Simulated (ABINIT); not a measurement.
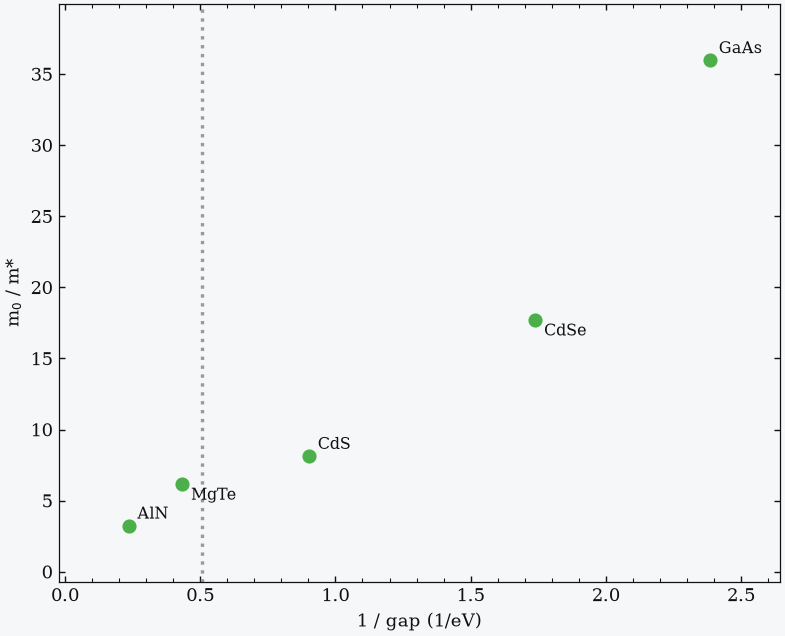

Inverse electron mass at the conduction-band bottom at Γ (harmonic mean of the principal masses, from density-functional perturbation theory in ABINIT) against the inverse direct gap on the same cell, functional and potentials, for wurtzite compounds. No spin polarisation, no spin-orbit coupling; potentials: PseudoDojo NC SR LDA v0.4 stringent, PseudoDojo NC SR LDA v0.4.1 standard, PseudoDojo NC SR PBE v0.4.1 standard and PseudoDojo NC SR PBEsol v0.4.1 standard.

```
compound  functional  a (Å)  gap at Γ (eV)   m*/m0
    GaAs      PBEsol  3.991          0.419  0.0278
    CdSe      PBEsol  4.300          0.575   0.056
     CdS         PBE  4.199          1.109   0.123
    MgTe         LDA  4.520          2.309   0.162
     AlN         LDA  3.113          4.256   0.309
```

ZnS (LDA, a = 3.811 Å) has a gap of 1.981 eV (dotted line). Estimate its electron mass.

The two-band k·p rule m0/m* = 1 + Ep/Eg turns each pair into an energy Ep: GaAs 14.7, CdSe 9.6, CdS 7.9, MgTe 12.0 and AlN 9.5 eV, with a median of 9.6 eV. Ep varies from compound to compound, so the gap fixes the mass only roughly. With the median, m*/m0 = 1/(1 + 9.6/1.981) = 0.171. The run gives 0.159 (Ep = 10.5 eV), so the estimate is 7 % high.

This Ep is only what the two-band rule gives at this level of theory; tabulated Kane energies are larger. An understated gap makes such a mass too light. Spin-orbit coupling is left out, which matters for Te, Se and As. The usual form of GaAs is zincblende. The usual form of ZnS is zincblende, though both occur.

Time and hardware: 12 timed runs behind this (inputs of 4 atoms) needed 23 s to 21 min of wall time each (median 2.8 min), on one thread of various AMD EPYC, Arm Neoverse and Intel Xeon processors. Among them: PBE single point, 2 min; LDA single point (3 runs), 28 s to 3.1 min each; PBEsol single point (2 runs), 2.4 to 5.8 min each. Launch command: `abinit run.abi > log 2>&1`. This isn't a like-for-like benchmark. The hosts were shared with other jobs.
